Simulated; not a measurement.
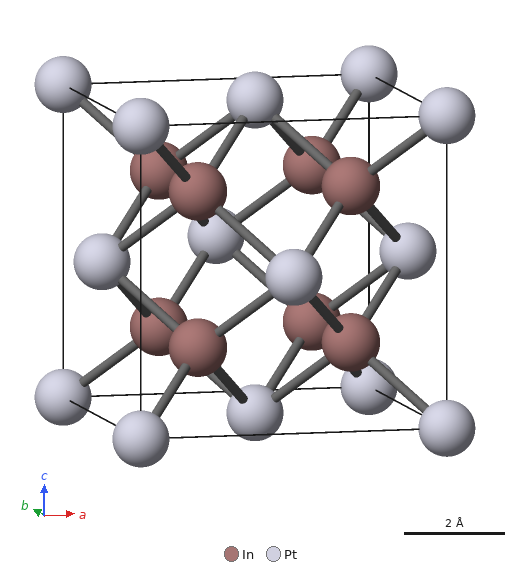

Reference structure: a symmetric starting cell of In$_{2}$Pt. A ball-and-stick model of the conventional cell (4 times the calculation's cell), seen slightly off an axis. Lengths and directions refer to the drawn axes.

Theory: DFT r2SCAN, scalar-relativistic, plane waves, PAW. (plane-wave cutoff 500 eV; k-point mesh 12 × 12 × 12; occupations gaussian; smearing width 0.1 eV; no spin polarisation)

The variant: All lengths are scaled by +4.4 % (volume +13.8 %), the atoms keeping their fractional coordinates. No relaxation follows. The starting cell wasn't computed here and needn't be at equilibrium, so pressure and forces aren't due to the change alone.

The input:
```yaml
crystal:
  lattice:
    - [0.0, 3.32229438, 3.32229438]
    - [3.32229438, 0.0, 3.32229438]
    - [3.32229438, 3.32229438, 0.0]
  atoms:
    - { symbol: In, position: [0.25, 0.25, 0.25] }
    - { symbol: In, position: [0.75, 0.75, 0.75] }
    - { symbol: Pt, position: [0.0, 0.0, 0.0] }
basis:
  ecutwfc: 500
kpoints:
  mp_grid: { grid: [12, 12, 12] }
hamiltonian:
  xc: r2scan
scf:
  occupations: { method: gaussian, width: 0.1 }
output:
  forces: true
  stress: true
  eigenvalues: true
```

### What is the effect?

Among the bonded contacts that change: In–Pt 2.756 → 2.877 Å. The space group stays Fm-3m (No. 225). The pressure is −8.8 GPa (not all of it need come from the change, since the unchanged cell can be under pressure at this level too). All forces vanish by symmetry.

The changed structure in the same view:

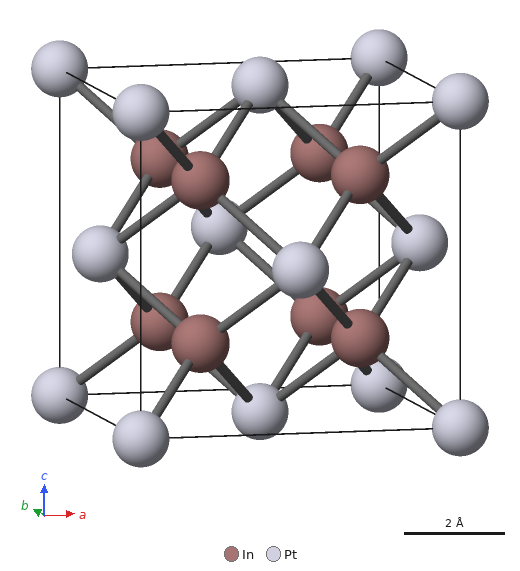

Run time: the r2SCAN single point behind this (3 atoms in its input) took 17 s (wall time) on one thread (processor not recorded). The program was a development build.
